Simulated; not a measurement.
MoSe2

Input

```
crystal:
  lattice:
    - [3.2276433585, 0.0, 0.0]
    - [-1.6138216793, 2.7952211428, 0.0]
    - [0.0, 0.0, 12.3502883937]
  atoms:
    - { symbol: Mo, position: [0.4925118316, 0.3333333333, 0.2498628015] }
    - { symbol: Mo, position: [0.5074881684, 0.6666666667, 0.7501371985] }
    - { symbol: Se, position: [0.1582830142, 0.6666666667, 0.3851220739] }
    - { symbol: Se, position: [0.8415386049, 0.3333333333, 0.8853945422] }
    - { symbol: Se, position: [0.1584613951, 0.6666666667, 0.1146054578] }
    - { symbol: Se, position: [0.8417169858, 0.3333333333, 0.6148779261] }
basis:
  ecutwfc: 420
kpoints:
  mp_grid: { grid: [9, 9, 4] }
hamiltonian:
  xc: pbesol
  pseudopotentials: { kind: paw, paw: { folder: soft_1 } }
  dispersion: d3bj
scf:
  occupations: { method: gaussian, width: 0.05 }
output:
  forces: true
  stress: true
  eigenvalues: true
  write_density: true
  write_potential: true
  elf: true
  volumetric_format: npy
```

Run with:

```sh
dft run input.yaml --threads 2 --pin off --max-ram 4096MiB --backend cpu --events-out ev --progress --plain --runs-dir out
```

Below, planes, directions and counts refer to the conventional cell (a = 3.23 Å, b = 12.35 Å, c = 3.23 Å, α = 90.00°, β = 120.00°, γ = 90.00°).

Space group P2₁/m (the run itself found P-1); a point of a scan over the structure, not its minimum; a structure from a database of computed crystals, not necessarily the ambient phase; changed on purpose from its base cell (mode 4 frozen in at -0.565 Å, strain +e along z and -e/2 along x and y +0.0000); not relaxed (largest force 0.4 eV/Å); computed without spin polarisation; PAW files of the earlier set (soft_1).

Computed with an electronic-structure code, DFT PBEsol+D3(BJ), scalar-relativistic, plane waves, PAW.

The density is the valence pseudo-density of a PAW calculation; it isn't the true density close to the nuclei.

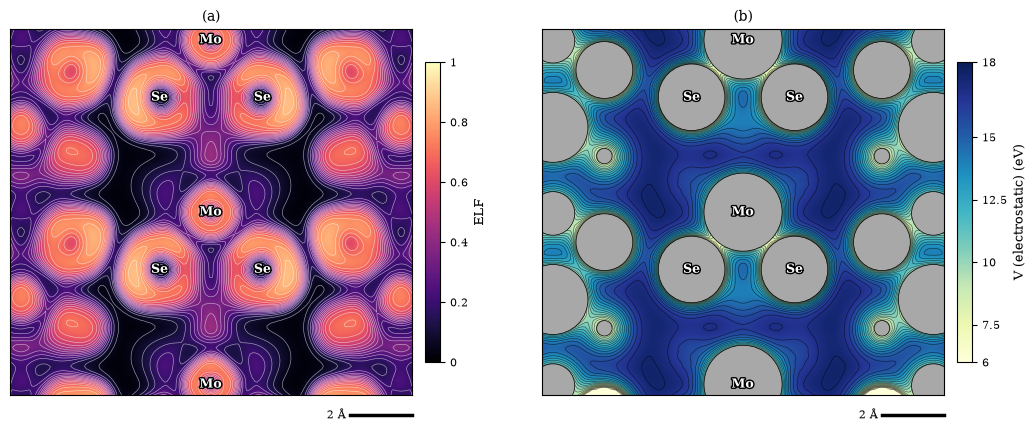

Figure 1. (a) electron localisation function; (b) electrostatic potential energy of an electron on the (101) plane of the conventional cell. Grey discs cover the atomic cores in the potential map.

Question: What does the map show?

Answer: The section cuts through Mo and Se sites. Atoms just off the plane (Mo, 0.6 Å away and Se, 0.6 Å away) can leave unmarked features too. Mo–Se (2.50 Å): the ELF is about 0.50 at the midpoint. The features right at Mo lie inside the PAW spheres, where the map follows smoothed inner orbitals and isn't to be read closely. Outside the cores the potential energy rises away from the atoms and is highest about 2.1 Å from the nearest atoms; its zero is arbitrary.

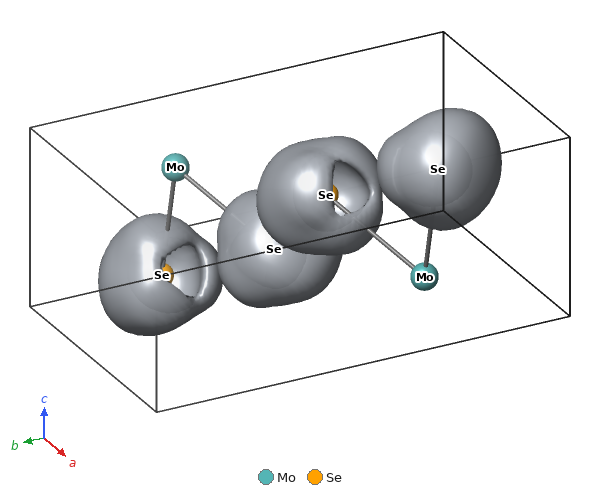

Figure 2. Isosurface of the ELF at 0.7 (grey), seen at an oblique angle. Core shells and regions of very low density are left out. Sticks mark near contacts.

Question: What do the ELF domains correspond to?

Answer: At this value the surface marks out four regions wrapped around Se (the valence shell of each), counted in one cell of 6 atoms. Regions shared between cells count once.

Question: Metal or insulator at this level of theory?

Answer: It is gapped, with a Kohn–Sham gap of 0.48 eV at the computed k-points (the band edges may lie off the mesh, which would make the gap smaller).

The PBEsol+D3(BJ) single point behind this (6 atoms in its input) needed 76 s of wall time on 2 threads of Arm Neoverse N1, with a peak memory of 0.87 GiB. The host was shared, and the program was a development build.
